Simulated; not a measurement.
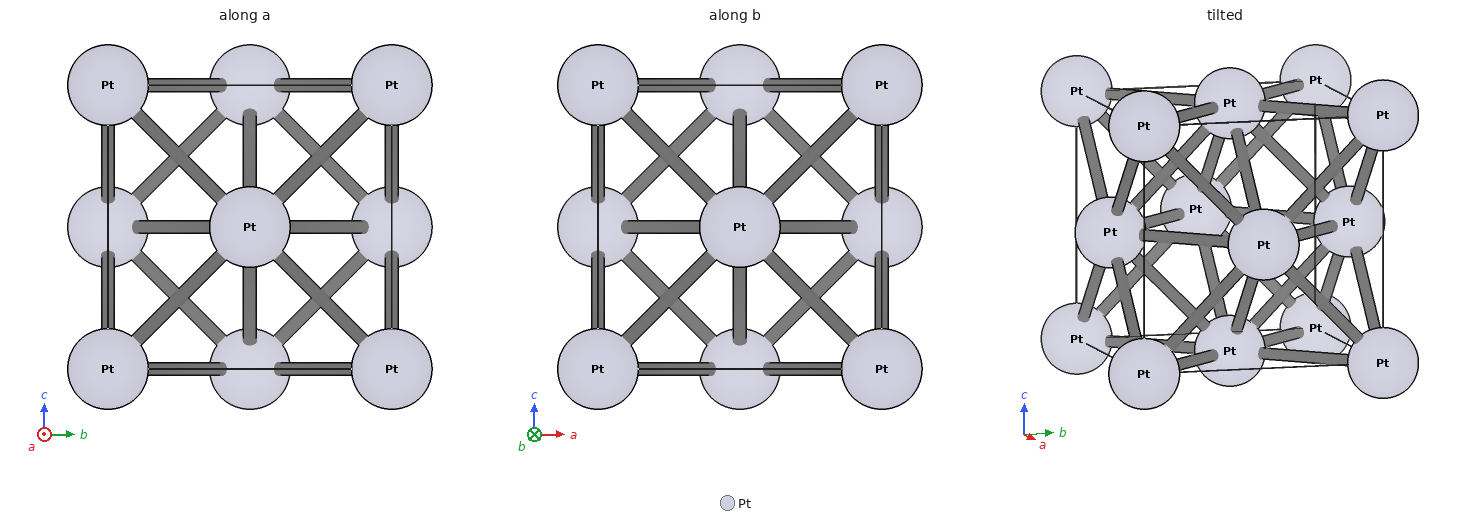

The image is a ball-and-stick drawing of a crystal, viewed along the a axis, along the b axis and slightly off an axis. Thin lines show the drawn cell (a repeat of the simulation cell), with boundary atoms drawn in all their periodic places.

Unit-cell dimensions: a = 3.97 Å, b = 3.97 Å, c = 3.97 Å, α = 90.00°, β = 90.00°, γ = 91.72°.

The composition is Pt.

What is the dimensionality of the bonded network?

Answer. The bonds build a three-dimensional framework.

Identify the parent structure behind the distortion.

Answer. Strictly the space group is Immm (No. 71, within 0.01 Å). It is a distorted form of a face-centred cubic structure, space group Fm-3m (No. 225) within 0.25 Å: face-centred cubic (Cu type).

Origin of the cell: a measured structure from the Crystallography Open Database. The cell was then strained or its atoms displaced on purpose. An electronic-structure calculation with the program was run on it.

The PBE single point behind this took 30 s on one thread (processor not recorded). The program was a development build.
